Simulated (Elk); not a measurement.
ZnAg: density-of-states calculation (part 2 of 2)

Continued. System: ZnAg (8 atoms in the cell). Method: DFT, PBE, all-electron APW+lo, core hole, Dirac cores, scalar-relativistic bands, no spin polarisation (Elk 11.2.3 (patched build)); R·Gmax 7, 6×6×6 k-mesh. The structure derives from an entry of the Crystallography Open Database. It belongs to a series of runs on one base structure; here: hole of 1 electron in 3p3/2 of atom 5 (Ag).

Geometry of the input (Å; fractional positions):
```
-3.1560  3.1560  3.1560
3.1560  -3.1560  3.1560
3.1560  3.1560  -3.1560
Zn 0.5000  -0.0000  -0.0000
Zn -0.0000  0.5000  0.0000
Zn 0.0000  0.0000  0.5000
Zn 0.5000  0.5000  0.5000
Ag 0.0000  0.0000  0.0000
Ag 0.5000  0.5000  0.0000
Ag 0.5000  0.0000  0.5000
Ag 0.0000  0.5000  0.5000
```

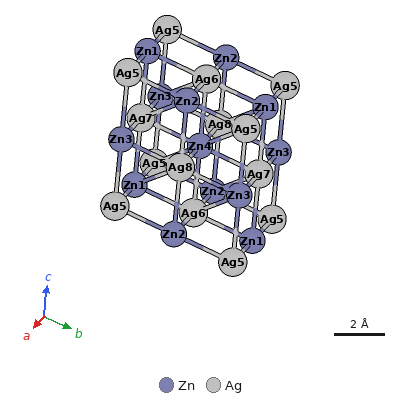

Fig. 1: The structure (ball-and-stick view of the cell of the calculation, seen slightly off an axis; atoms are numbered from 1 in the order of the input).

INFO.OUT, continued
```
Energies :
 Fermi                       :     0.15846529966087
 sum of occupied eigenvalues :     -16879.361326678
 electron kinetic            :      29526.063624945
 core electron kinetic       :      27889.499958761
 Coulomb                     :     -57078.905233406
 Coulomb potential           :     -45275.378718648
 nuclear-nuclear             :     -3716.5199711512
 electron-nuclear            :     -61564.391557018
 Hartree                     :      8202.0062947639
 Madelung                    :     -34441.215874082
 xc potential                :     -1130.0462329739
 exchange                    :     -865.52200985774
 correlation                 :     -15.915484358133
 electron entropic           :    -0.15568147763097E-02
 total energy                :     -28434.280659492

Charges :
 core                        :    159.0000000
 valence                     :    149.0000000
 interstitial                :    10.02947039
 muffin-tins (core leakage)
  species : 1 (Zn)
   atom 1                    :    28.80307161     (  0.1130802380E-03)
   atom 2                    :    28.80307161     (  0.1130802380E-03)
   atom 3                    :    28.80307161     (  0.1130802380E-03)
   atom 4                    :    28.80307161     (  0.1130802380E-03)
  species : 2 (Ag_h1)
   atom 1                    :    45.60850772     ( -0.1107246828E-05)
  species : 3 (Ag)
   atom 1                    :    45.71657848     ( -0.1147153419E-05)
   atom 2                    :    45.71657848     ( -0.1147153419E-05)
   atom 3                    :    45.71657848     ( -0.1147153419E-05)
 total in muffin-tins        :    297.9705296
 total calculated charge     :    307.9983951
 total charge                :    308.0000000
 error                       :   0.1604948163E-02

┌─────────────────┐
│ Loop number : 2 │
└─────────────────┘

Energies :
 Fermi                       :     0.15912842557942
 sum of occupied eigenvalues :     -16879.513235256
 electron kinetic            :      29526.478845674
 core electron kinetic       :      27889.301999868
 Coulomb                     :     -57079.659474143
 Coulomb potential           :     -45274.857193322
 nuclear-nuclear             :     -3716.5199711512
 electron-nuclear            :     -61566.425118052
 Hartree                     :      8203.2856150597
 Madelung                    :     -34442.230877482
 xc potential                :     -1131.1348876078
 exchange                    :     -865.57820303435
 correlation                 :     -15.915797811960
 electron entropic           :    -0.15570991756723E-02
 total energy                :     -28434.676186415

Charges :
 core                        :    159.0000000
 valence                     :    149.0000000
 interstitial                :    10.00985830
 muffin-tins (core leakage)
  species : 1 (Zn)
   atom 1                    :    28.80256039     (  0.1129467187E-03)
   atom 2                    :    28.80256039     (  0.1129467187E-03)
   atom 3                    :    28.80256039     (  0.1129467187E-03)
   atom 4                    :    28.80256039     (  0.1129467187E-03)
  species : 2 (Ag_h1)
   atom 1                    :    45.60810061     ( -0.1107246327E-05)
  species : 3 (Ag)
   atom 1                    :    45.72393318     ( -0.1147158844E-05)
   atom 2                    :    45.72393318     ( -0.1147158844E-05)
   atom 3                    :    45.72393318     ( -0.1147158844E-05)
 total in muffin-tins        :    297.9901417
 total calculated charge     :    307.9983946
 total charge                :    308.0000000
 error                       :   0.1605363942E-02

RMS change in Kohn-Sham potential (target) :   0.1530509552     (  0.1000000000E-05)
Absolute change in total energy (target)   :   0.3955269228     (  0.1000000000E-04)

[... loops left out ...]

┌──────────────────┐
│ Loop number : 19 │
└──────────────────┘

Energies :
 Fermi                       :     0.26746326131190
 sum of occupied eigenvalues :     -16856.677607764
 electron kinetic            :      29549.166481302
 core electron kinetic       :      27887.977453800
 Coulomb                     :     -57099.100854305
 Coulomb potential           :     -45254.928975316
 nuclear-nuclear             :     -3716.5199711512
 electron-nuclear            :     -61625.374546207
 Hartree                     :      8242.7936630527
 Madelung                    :     -34471.636366648
 xc potential                :     -1150.9151137496
 exchange                    :     -867.30994455070
 correlation                 :     -15.923988270924
 electron entropic           :    -0.16235787911668E-02
 total energy                :     -28433.169929404

Charges :
 core                        :    159.0000000
 valence                     :    149.0000000
 interstitial                :    9.295080026
 muffin-tins (core leakage)
  species : 1 (Zn)
   atom 1                    :    28.81845040     (  0.1078723284E-03)
   atom 2                    :    28.81845040     (  0.1078723284E-03)
   atom 3                    :    28.81845040     (  0.1078723284E-03)
   atom 4                    :    28.81845040     (  0.1078723284E-03)
  species : 2 (Ag_h1)
   atom 1                    :    45.65865114     ( -0.1107270617E-05)
  species : 3 (Ag)
   atom 1                    :    45.92415575     ( -0.1147235160E-05)
   atom 2                    :    45.92415575     ( -0.1147235160E-05)
   atom 3                    :    45.92415575     ( -0.1147235160E-05)
 total in muffin-tins        :    298.7049200
 total calculated charge     :    307.9982588
 total charge                :    308.0000000
 error                       :   0.1741206305E-02

RMS change in Kohn-Sham potential (target) :   0.4327492359E-08 (  0.1000000000E-05)
Absolute change in total energy (target)   :   0.1898210030E-05 (  0.1000000000E-04)

Convergence targets achieved

┌──────────────────┐
│ Loop number : 20 │
└──────────────────┘

Energies :
 Fermi                       :     0.26746325828112
 sum of occupied eigenvalues :     -16856.677608613
 electron kinetic            :      29549.166480633
 core electron kinetic       :      27887.977453397
 Coulomb                     :     -57099.100854202
 Coulomb potential           :     -45254.928975318
 nuclear-nuclear             :     -3716.5199711512
 electron-nuclear            :     -61625.374546109
 Hartree                     :      8242.7936630581
 Madelung                    :     -34471.636366543
 xc potential                :     -1150.9151139288
 exchange                    :     -867.30994454975
 correlation                 :     -15.923988269710
 electron entropic           :    -0.16235787967508E-02
 total energy                :     -28433.169929967

Charges :
 core                        :    159.0000000
 valence                     :    149.0000000
 interstitial                :    9.295080004
 muffin-tins (core leakage)
  species : 1 (Zn)
   atom 1                    :    28.81845040     (  0.1078723282E-03)
   atom 2                    :    28.81845040     (  0.1078723282E-03)
   atom 3                    :    28.81845040     (  0.1078723282E-03)
   atom 4                    :    28.81845040     (  0.1078723282E-03)
  species : 2 (Ag_h1)
   atom 1                    :    45.65865114     ( -0.1107270673E-05)
  species : 3 (Ag)
   atom 1                    :    45.92415575     ( -0.1147235825E-05)
   atom 2                    :    45.92415575     ( -0.1147235825E-05)
   atom 3                    :    45.92415575     ( -0.1147235825E-05)
 total in muffin-tins        :    298.7049200
 total calculated charge     :    307.9982588
 total charge                :    308.0000000
 error                       :   0.1741206375E-02

┌──────────────────────────────┐
│ Self-consistent loop stopped │
└──────────────────────────────┘

Warning : core states of species 1 leak from the muffin-tin :   0.1078723282E-03

Wrote STATE.OUT
```

File EVALCORE.OUT
```
Species :    1 (Zn), atom :    1
 n =  1, l =  0, k =  1 :   -349.6093815
 n =  2, l =  0, k =  1 :   -42.18613234
 n =  2, l =  1, k =  1 :   -37.10650179
 n =  2, l =  1, k =  2 :   -36.22913871
 n =  3, l =  0, k =  1 :   -4.378725969

Species :    1 (Zn), atom :    2
 n =  1, l =  0, k =  1 :   -349.6093815
 n =  2, l =  0, k =  1 :   -42.18613234
 n =  2, l =  1, k =  1 :   -37.10650179
 n =  2, l =  1, k =  2 :   -36.22913871
 n =  3, l =  0, k =  1 :   -4.378725969

Species :    1 (Zn), atom :    3
 n =  1, l =  0, k =  1 :   -349.6093815
 n =  2, l =  0, k =  1 :   -42.18613234
 n =  2, l =  1, k =  1 :   -37.10650179
 n =  2, l =  1, k =  2 :   -36.22913871
 n =  3, l =  0, k =  1 :   -4.378725969

Species :    1 (Zn), atom :    4
 n =  1, l =  0, k =  1 :   -349.6093815
 n =  2, l =  0, k =  1 :   -42.18613234
 n =  2, l =  1, k =  1 :   -37.10650179
 n =  2, l =  1, k =  2 :   -36.22913871
 n =  3, l =  0, k =  1 :   -4.378725969

Species :    2 (Ag_h1), atom :    1
 n =  1, l =  0, k =  1 :   -931.5152256
 n =  2, l =  0, k =  1 :   -137.8310217
 n =  2, l =  1, k =  1 :   -128.1880111
 n =  2, l =  1, k =  2 :   -121.7336573
 n =  3, l =  0, k =  1 :   -25.64092036
 n =  3, l =  1, k =  1 :   -21.80550020
 n =  3, l =  1, k =  2 :   -20.64857419
 n =  3, l =  2, k =  2 :   -13.87354378
 n =  3, l =  2, k =  3 :   -13.63893507

Species :    3 (Ag), atom :    1
 n =  1, l =  0, k =  1 :   -930.0023301
 n =  2, l =  0, k =  1 :   -136.6051694
 n =  2, l =  1, k =  1 :   -126.9192090
 n =  2, l =  1, k =  2 :   -120.4757098
 n =  3, l =  0, k =  1 :   -24.76212625
 n =  3, l =  1, k =  1 :   -20.90975422
 n =  3, l =  1, k =  2 :   -19.77246236
 n =  3, l =  2, k =  2 :   -12.95509724
 n =  3, l =  2, k =  3 :   -12.72604727

Species :    3 (Ag), atom :    2
 n =  1, l =  0, k =  1 :   -930.0023301
 n =  2, l =  0, k =  1 :   -136.6051694
 n =  2, l =  1, k =  1 :   -126.9192090
 n =  2, l =  1, k =  2 :   -120.4757098
 n =  3, l =  0, k =  1 :   -24.76212625
 n =  3, l =  1, k =  1 :   -20.90975422
 n =  3, l =  1, k =  2 :   -19.77246236
 n =  3, l =  2, k =  2 :   -12.95509724
 n =  3, l =  2, k =  3 :   -12.72604727

Species :    3 (Ag), atom :    3
 n =  1, l =  0, k =  1 :   -930.0023301
 n =  2, l =  0, k =  1 :   -136.6051694
 n =  2, l =  1, k =  1 :   -126.9192090
 n =  2, l =  1, k =  2 :   -120.4757098
 n =  3, l =  0, k =  1 :   -24.76212625
 n =  3, l =  1, k =  1 :   -20.90975422
 n =  3, l =  1, k =  2 :   -19.77246236
 n =  3, l =  2, k =  2 :   -12.95509724
 n =  3, l =  2, k =  3 :   -12.72604727
```

Results in brief

- outcome: converged
- space group (tolerance 0.01 Å): Pm-3m (221)
- total energy: −28433.169930 hartree
- Fermi energy: 0.267463 hartree
- hardware: 2 threads of Arm Neoverse V1, 24 GiB of memory available, shared host
- wall time: 69 s (CPU time 2.1 min)
- peak memory: 0.16 GiB

Notes

Warnings of the run: core states of species 1 leak from the muffin-tin.
